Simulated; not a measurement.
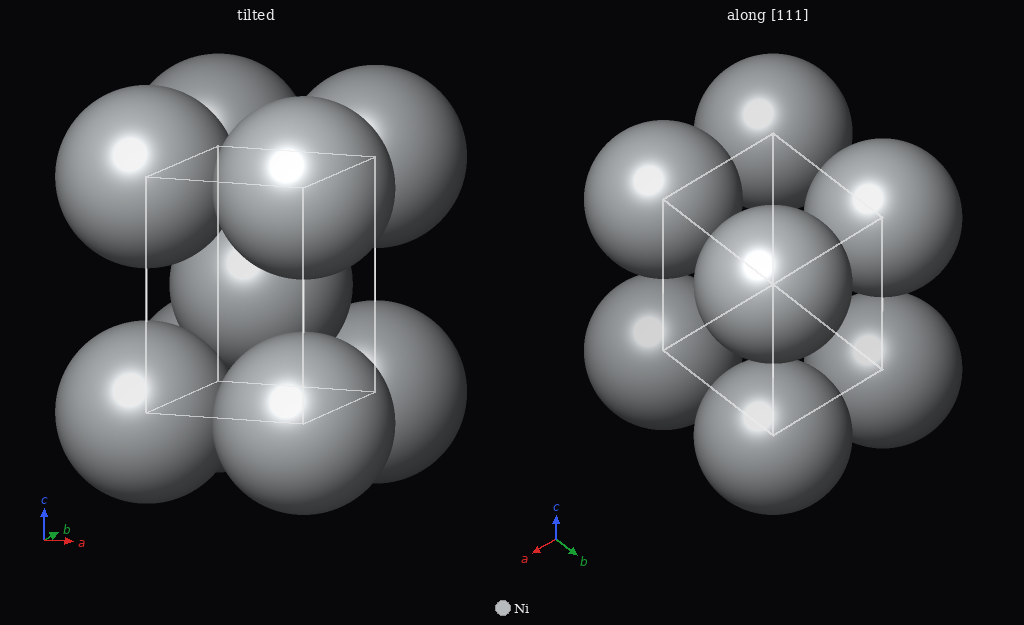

An orthographic space-filling view of the structure, slightly off an axis and along [111]. Atoms at the boundary of the conventional unit cell (the box) are drawn once for each face, edge or corner they touch.

The element is nickel. Space group Immm (No. 71), lattice body-centred orthorhombic. The cell holds two atoms.

Its origin is a structure based on an entry of the Materials Project. It was relaxed with the program, DFT LDA, scalar-relativistic, plane waves, PAW under a constraint or pressure on the cell, so some stress remains.

At this level of theory the cell isn't at rest (compressed, at 17 GPa), so its distances can differ from those at equilibrium, the more so the softer the solid.

The LDA cell relaxation behind this (3 atoms in its input) took 96 s of wall time on 4 threads of Intel Xeon Platinum 8375C (Ice Lake), with a peak memory of 1.3 GiB. The host was shared with other jobs. The program was a development build.
